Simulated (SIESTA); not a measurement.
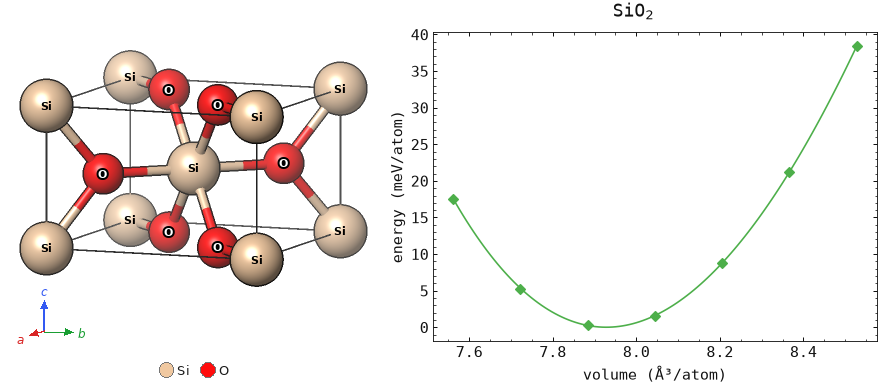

The figure shows the energy against volume for SiO₂, space group P4_2/mnm (No. 136). The conventional cell is drawn beside the plot.

Structure:
```
Si O
1.0
     4.23317    0.00000    0.00000
     0.00000    4.23317    0.00000
     0.00000    0.00000    2.69349
Si O
2 4
Cartesian
  0.0000 0.0000 0.0000
  2.1166 2.1166 1.3467
  3.4155 0.8177 1.3467
  1.2989 1.2989 0.0000
  0.8177 3.4155 1.3467
  2.9343 2.9343 0.0000
```

Method: DFT in numerical atomic orbitals with pseudopotentials, no spin polarisation; energies at scaled volumes of the given cell, shape and fractions fixed, counted from the fit's minimum, third-order Birch-Murnaghan fit (SIESTA 5.4.2). Level: PBEsol.

| setting | value |
| --- | --- |
| k mesh | 4×4×8 |
| occupations | Fermi–Dirac |
| smearing width | 0.05 eV |
| potentials | PseudoDojo 0.4 standard, converted to PSML, two zetas on semicore shells |
| program settings | basis DZP, mesh cutoff 800 Ry |

This calculation gives: equilibrium volume 7.93 Å³/atom and bulk modulus 307 GPa.

Now the level changes from PBEsol to LDA. How do these quantities change?

The equilibrium volume falls from 7.93 to 7.71 Å³/atom (−2.8 %) and the bulk modulus rises from 307 to 325 GPa (+5.9 %).

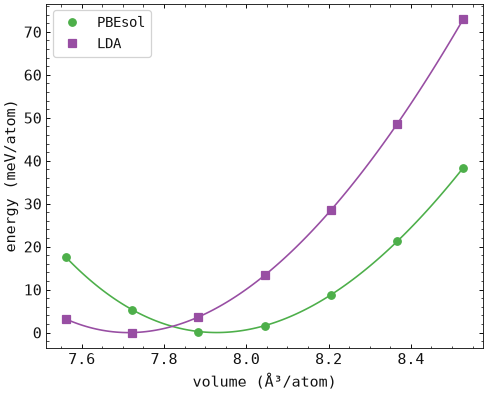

The two results together.

For both, limits of the calculation: mulliken charges mean little with such far-reaching orbitals; the atomic fractions, and in a volume scan the shape, are frozen while scaling, which makes layered, chain and framework solids too stiff.

V0 and the bulk modulus come from third-order Birch–Murnaghan fits.

Wall time of the runs with 6 atoms in the input: PBEsol single point (7 runs), 1.9 to 2.1 min each; LDA single point (7 runs), 4.5 to 5.7 min each; PBEsol equation of state, 14 min; LDA equation of state, 35 min. They ran on one thread of Arm Neoverse V1 or Intel Xeon at 2.5 GHz (Skylake/Cascade Lake). This isn't a like-for-like benchmark. The hosts were shared, so the times are rough.
